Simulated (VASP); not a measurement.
Run report: KMgH3, single-point calculation

KMgH3 (Cmmm, 5 atoms in the cell), computed with DFT, plane waves, PAW, settings varied from a PBE run (VASP 6.6.1).

The structure derives from an entry of the Crystallography Open Database. Some settings of this run were made unusual or wrong on purpose. The geometry comes from this level: r2SCAN (a point of a series of strains).

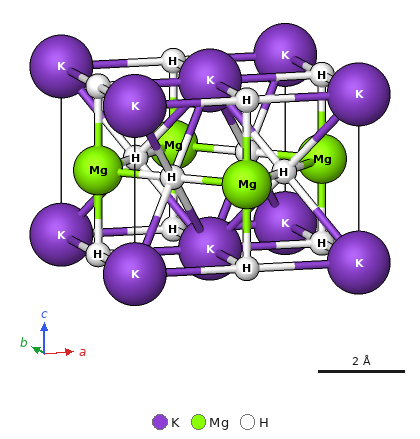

Figure 1. The input geometry (ball-and-stick view of the cell 2 times as large as that of the calculation, set on its symmetry axes, seen slightly off an axis). An atom can appear more than once, as a periodic image.

**INCAR**
```
ENCUT = 520.000000
SIGMA = 0.020000
EDIFF = 1.00e-07
GGA = PE
PREC = Accurate
IBRION = -1
ISIF = 2
ISMEAR = -1
NSW = 0
LASPH = .TRUE.
LCHARG = .FALSE.
LWAVE = .FALSE.
LREAL = .FALSE.
NELM = 93
NBANDS = 7
```

**KPOINTS**
```
KPOINTS created by Atomic Simulation Environment
0
Gamma
6 6 6
0 0 0
```

**POSCAR**
```
K  Mg H
 1.0000000000000000
     3.9919940818000001   -0.1147698299000000    0.0000000000000000
    -0.1147698299000000    3.9919940818000001    0.0000000000000000
     0.0000000000000000    0.0000000000000000    3.9919940818000001
 K   Mg  H
   1   1   3
Cartesian
  0.0000000000000000  0.0000000000000000  0.0000000000000000
  1.9386121259500000  1.9386121259500000  1.9959970409000001
 -0.0573849149500000  1.9959970409000001  1.9959970409000001
  1.9959970409000001 -0.0573849149500000  1.9959970409000001
  1.9386121259500000  1.9386121259500000  0.0000000000000000
```

Machine: 1 CPU thread, shared host.

Launched with:
```bash
mpirun -np 1 vasp_std
```

**OSZICAR**
```
N       E                     dE             d eps       ncg     rms          rms(c)
DAV:   1     0.746349304110E+02    0.74635E+02   -0.62023E+03   728   0.175E+03
DAV:   2    -0.125459764153E+02   -0.87181E+02   -0.87181E+02  1078   0.341E+02
DAV:   3    -0.150015367334E+02   -0.24556E+01   -0.24556E+01   756   0.642E+01
DAV:   4    -0.150914335444E+02   -0.89897E-01   -0.89897E-01  1260   0.807E+00
DAV:   5    -0.150921448006E+02   -0.71126E-03   -0.71126E-03   784   0.653E-01    0.632E+00
DAV:   6    -0.142400077480E+02    0.85214E+00   -0.85254E-01   728   0.781E+00    0.387E+00
DAV:   7    -0.139642110060E+02    0.27580E+00   -0.10426E+00   728   0.784E+00    0.143E+00
DAV:   8    -0.139718280006E+02   -0.76170E-02   -0.28345E-02   728   0.272E+00    0.172E-01
DAV:   9    -0.139719226492E+02   -0.94649E-04   -0.42552E-03   994   0.596E-01    0.934E-02
DAV:  10    -0.139720800908E+02   -0.15744E-03   -0.31229E-04   735   0.195E-01    0.131E-02
DAV:  11    -0.139720799361E+02    0.15468E-06   -0.22267E-05   868   0.503E-02    0.734E-03
DAV:  12    -0.139720809701E+02   -0.10340E-05   -0.29085E-06   917   0.203E-02    0.152E-03
DAV:  13    -0.139720809520E+02    0.18106E-07   -0.93331E-08   392   0.417E-03
   1 F= -.13972081E+02 E0= -.13972081E+02  d E =-.227743E-10
```

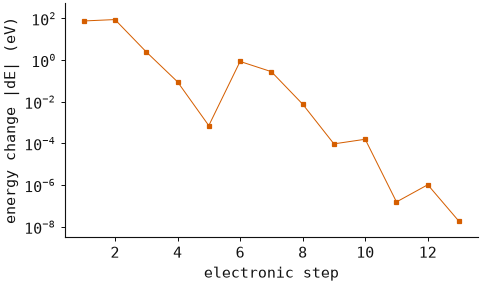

Figure 2. Convergence of the self-consistent field: energy change |dE| against the electronic step. It takes 13 electronic steps. The density is held fixed in the first few steps, and dE rises again when its update begins.

**Parts of OUTCAR**
```
k-points           NKPTS =     52   k-points in BZ     NKDIM =     52   number of bands    NBANDS=      7

   NELECT =      14.0000    total number of electrons

   dimension x,y,z NGX =    30 NGY =   30 NGZ =   30
   dimension x,y,z NGXF=    60 NGYF=   60 NGZF=   60

  energy-cutoff  :      520.00
  volume of cell :       63.56
      direct lattice vectors                 reciprocal lattice vectors
     3.991994082 -0.114769830  0.000000000     0.250708600  0.007207872  0.000000000
    -0.114769830  3.991994082  0.000000000     0.007207872  0.250708600  0.000000000
     0.000000000  0.000000000  3.991994082     0.000000000  0.000000000  0.250501373

 k-points in reciprocal lattice and weights: KPOINTS created by Atomic Simulation Env
   0.00000000  0.00000000  0.00000000       0.005
   0.16666667  0.00000000  0.00000000       0.019
   0.33333333 -0.00000000  0.00000000       0.019
   0.50000000  0.00000000  0.00000000       0.009
   0.16666667  0.16666667  0.00000000       0.009
   0.33333333  0.16666667  0.00000000       0.019
   0.50000000  0.16666667  0.00000000       0.019
  -0.33333333  0.16666667  0.00000000       0.019
  -0.16666667  0.16666667  0.00000000       0.009
   0.33333333  0.33333333  0.00000000       0.009
   0.50000000  0.33333333  0.00000000       0.019
  -0.33333333  0.33333333  0.00000000       0.009
   0.50000000  0.50000000  0.00000000       0.005
   0.00000000  0.00000000  0.16666667       0.009
   0.16666667  0.00000000  0.16666667       0.037
   0.33333333 -0.00000000  0.16666667       0.037
   0.50000000  0.00000000  0.16666667       0.019
   0.16666667  0.16666667  0.16666667       0.019
   0.33333333  0.16666667  0.16666667       0.037
   0.50000000  0.16666667  0.16666667       0.037
  -0.33333333  0.16666667  0.16666667       0.037
  -0.16666667  0.16666667  0.16666667       0.019
   0.33333333  0.33333333  0.16666667       0.019
   0.50000000  0.33333333  0.16666667       0.037
  -0.33333333  0.33333333  0.16666667       0.019
   0.50000000  0.50000000  0.16666667       0.009
   0.00000000  0.00000000  0.33333333       0.009
   0.16666667  0.00000000  0.33333333       0.037
   0.33333333 -0.00000000  0.33333333       0.037
   0.50000000  0.00000000  0.33333333       0.019
   0.16666667  0.16666667  0.33333333       0.019
   0.33333333  0.16666667  0.33333333       0.037
   0.50000000  0.16666667  0.33333333       0.037
  -0.33333333  0.16666667  0.33333333       0.037
  -0.16666667  0.16666667  0.33333333       0.019
   0.33333333  0.33333333  0.33333333       0.019
   0.50000000  0.33333333  0.33333333       0.037
  -0.33333333  0.33333333  0.33333333       0.019
   0.50000000  0.50000000  0.33333333       0.009
   0.00000000  0.00000000  0.50000000       0.005
   0.16666667  0.00000000  0.50000000       0.019
   0.33333333 -0.00000000  0.50000000       0.019
   0.50000000  0.00000000  0.50000000       0.009
   0.16666667  0.16666667  0.50000000       0.009
   0.33333333  0.16666667  0.50000000       0.019
   0.50000000  0.16666667  0.50000000       0.019
  -0.33333333  0.16666667  0.50000000       0.019
  -0.16666667  0.16666667  0.50000000       0.009
   0.33333333  0.33333333  0.50000000       0.009
   0.50000000  0.33333333  0.50000000       0.019
  -0.33333333  0.33333333  0.50000000       0.009
   0.50000000  0.50000000  0.50000000       0.005

 E-fermi :   0.2597

 k-point     1 :       0.0000    0.0000    0.0000
  band No.  band energies     occupation
      1     -29.0480      2.00000
      2     -12.5186      2.00000
      3     -12.5071      2.00000
      4     -12.4915      2.00000
      5      -5.6646      2.00000
      6      -0.6223      2.00000
      7      -0.5884      2.00000

 k-point     2 :       0.1667    0.0000    0.0000
  band No.  band energies     occupation
      1     -29.0447      2.00000
      2     -12.5765      2.00000
      3     -12.5016      2.00000
      4     -12.4974      2.00000
      5      -5.3952      2.00000
      6      -1.0241      2.00000
      7      -0.5106      2.00000

 k-point     3 :       0.3333   -0.0000    0.0000
  band No.  band energies     occupation
      1     -29.0380      2.00000
      2     -12.7073      2.00000
      3     -12.4906      2.00000
      4     -12.4887      2.00000
      5      -4.6700      2.00000
      6      -2.0590      2.00000
      7      -0.2816      2.00000

 k-point     4 :       0.5000    0.0000    0.0000
  band No.  band energies     occupation
      1     -29.0346      2.00000
      2     -12.7707      2.00000
      3     -12.4851      2.00000
      4     -12.4838      2.00000
      5      -3.9639      2.00000
      6      -2.9138      2.00000
      7      -0.1522      2.00000

 k-point     5 :       0.1667    0.1667    0.0000
  band No.  band energies     occupation
      1     -29.0413      2.00000
      2     -12.5925      2.00000
      3     -12.5445      2.00000
      4     -12.4961      2.00000
      5      -5.1080      2.00000
      6      -1.1575      2.00000
      7      -0.7215      2.00000

 [... the levels of 46 k-points are left out ...]

 k-point    52 :       0.5000    0.5000    0.5000
  band No.  band energies     occupation
      1     -29.0103      2.00000
      2     -12.6527      2.00000
      3     -12.6503      2.00000
      4     -12.6481      2.00000
      5      -2.4269      2.00000
      6      -2.2589      2.00000
      7      -2.0546      2.00000

  Total        0.3440255      0.3440255      0.3146414      0.9060772      0.0000000      0.0000000
  in kB        8.6714281      8.6714281      7.9307803     22.8383782      0.0000000      0.0000000
  external PRESSURE =       8.4245455 kB  Pullay stress =       0.0000000 kB

 POSITION                                       TOTAL-FORCE (eV/Angst)
 -----------------------------------------------------------------------------------
      0.00000      0.00000      0.00000         0.000000      0.000000      0.000000
      1.93861      1.93861      1.99600        -0.000000      0.000000      0.000000
     -0.05738      1.99600      1.99600        -0.000000      0.000000      0.000000
      1.99600     -0.05738      1.99600        -0.000000      0.000000      0.000000
      1.93861      1.93861      0.00000         0.000000      0.000000      0.000000
 -----------------------------------------------------------------------------------
    total drift:                                0.000000      0.000000     -0.000000

  FREE ENERGIE OF THE ION-ELECTRON SYSTEM (eV)
  ---------------------------------------------------
  free  energy   TOTEN  =       -13.9720809520 eV

  energy  without entropy=      -13.9720809520  energy(sigma->0) =      -13.97208095
```

**What the run reported**

```json
{"quantity": "outcome", "value": "converged"}
{"quantity": "space group (tolerance 0.01 Å)", "value": "Cmmm (65)"}
{"quantity": "electrons treated", "value": "14"}
{"quantity": "free energy", "value": "−13.9721 eV"}
{"quantity": "Fermi energy", "value": "0.260 eV"}
{"quantity": "pressure", "value": "0.84 GPa"}
{"quantity": "largest force (length of the vector)", "value": "under 0.001 eV/Å"}
{"quantity": "wall time", "value": "14 s"}
{"quantity": "peak memory", "value": "0.19 GiB"}
```

Some settings of this run were drawn to be unusual or wrong (NELM = 93; NBANDS changed). It hardly changed the energy here: the run converged to that of the sound run within 1 meV per atom.

Hardware used for the timed run behind this: one MPI rank of Intel Xeon Platinum 8488C. The machine was shared with other jobs.
